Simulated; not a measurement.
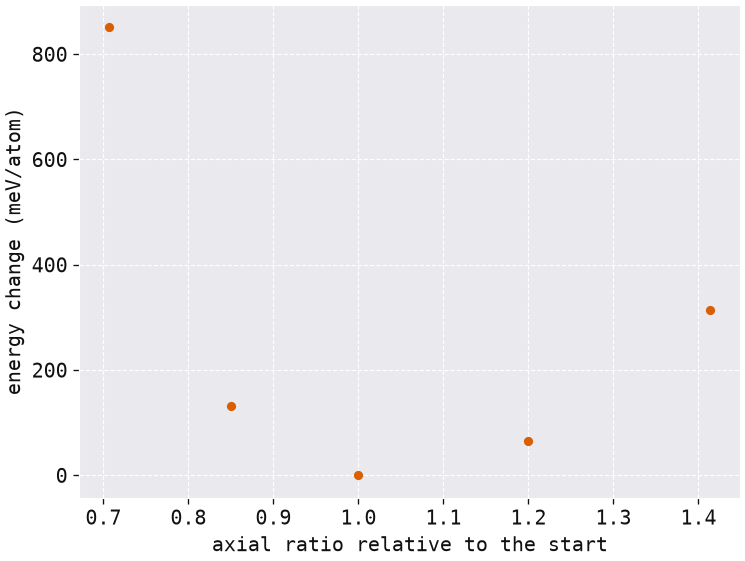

The figure shows the energy change against relative axial ratio for BePd, space group Pm-3m (No. 221).

Structure:
```yaml
crystal:
  lattice:
    - [2.81300, 0.00000, 0.00000]
    - [0.00000, 2.81300, 0.00000]
    - [0.00000, 0.00000, 2.81300]
  atoms:
    - { symbol: Be, position: [0.00000, 0.00000, 0.00000] }
    - { symbol: Pd, position: [0.50000, 0.50000, 0.50000] }
```

How it was computed, with an electronic-structure code: deformation of a crystal at fixed volume, lengths along the axis scaled against those across it, fractional coordinates fixed, by plane-wave density functional theory with PAW datasets, free energies less that of the undisturbed cell, pressure positive in compression; scalar-relativistic. Level: PBE, no spin polarisation.

```
       setting                              value
   wave cutoff                             420 eV
        k mesh                           18×18×18
   occupations                           Gaussian
smearing width                            0.15 eV
       k shift             (0, 0, 0) (mesh steps)
         start                           as given
          path                         tetragonal
axis direction  (0, 0, 1) (Cartesian unit vector)
```

From this curve and the settings, what does the calculation give for the pressure at the same points?

The pressure goes from 33.8 GPa at relative axial ratio 0.707 to 16.0 GPa at 1.414, not monotonically, with a low of 3.0 GPa at 1.000.

| axial ratio relative to the start | pressure (GPa) |
| --- | --- |
| 0.707 | 33.8 |
| 0.850 | 8.7 |
| 1.000 | 3.0 |
| 1.200 | 6.9 |
| 1.414 | 16.0 |

Caveats: reference crystal is not relaxed.

Run times: 5 of the runs behind this (PBE single point; inputs of 2 atoms) took 2.6 to 6.1 s of wall time each (median 4.6 s), on one thread (processor not recorded). Launch command: `dft run input.yaml --threads 1 --pin off --max-ram 1228MiB --backend cpu --events-out ev --progress --plain --runs-dir out`. The program was a development build.
